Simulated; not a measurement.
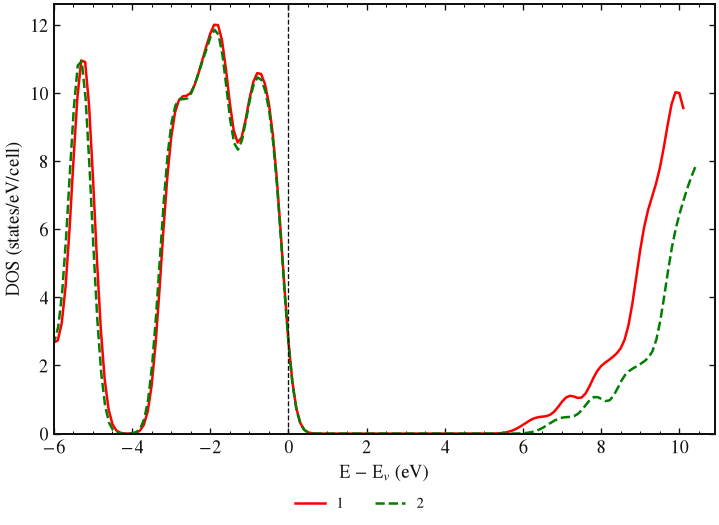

Total densities of states of SiO$_{2}$, space group P4_32_12 (No. 96), 12 atoms in the cell (a = 4.976 Å, c = 6.901 Å (tetragonal axes)), by two methods on the same cell. The DOS curves are built from the levels of the k mesh with Gaussians 0.55 eV wide, which also blur the band edges; ripples of that width can come from the mesh. Each is counted from its own valence-band top.

Q: Which curve is which? The methods: PBE, r2SCAN.

A: 1 is PBE; 2 is r2SCAN. PBE gives a gap of 5.73 eV and r2SCAN gives a gap of 6.35 eV.

Settings. PBE: built-in PAW, no spin polarisation, no spin-orbit coupling, 6×6×4 k mesh, 420 eV cutoff, Fermi-Dirac smearing of 0.05 eV. r2SCAN: built-in PAW, no spin polarisation, no spin-orbit coupling, 6×6×4 k mesh, 500 eV cutoff, Fermi-Dirac smearing of 0.05 eV.

Gaps are the smallest over all k points computed. The cell is at 0 GPa in r2SCAN and 5 GPa in PBE. LDA, GGA and most meta-GGA functionals understate gaps. The usual form of SiO2 is α-quartz. r2SCAN: the PAW data sets were made with another functional.

Wall-clock times with 12 atoms in the input: PBE band structure, 59 s; r2SCAN band structure, 1.8 min. They ran on 4 threads of Intel Xeon at 2.5 GHz (Skylake/Cascade Lake). This isn't a like-for-like benchmark. The hosts were shared with other jobs. The program was a development build.
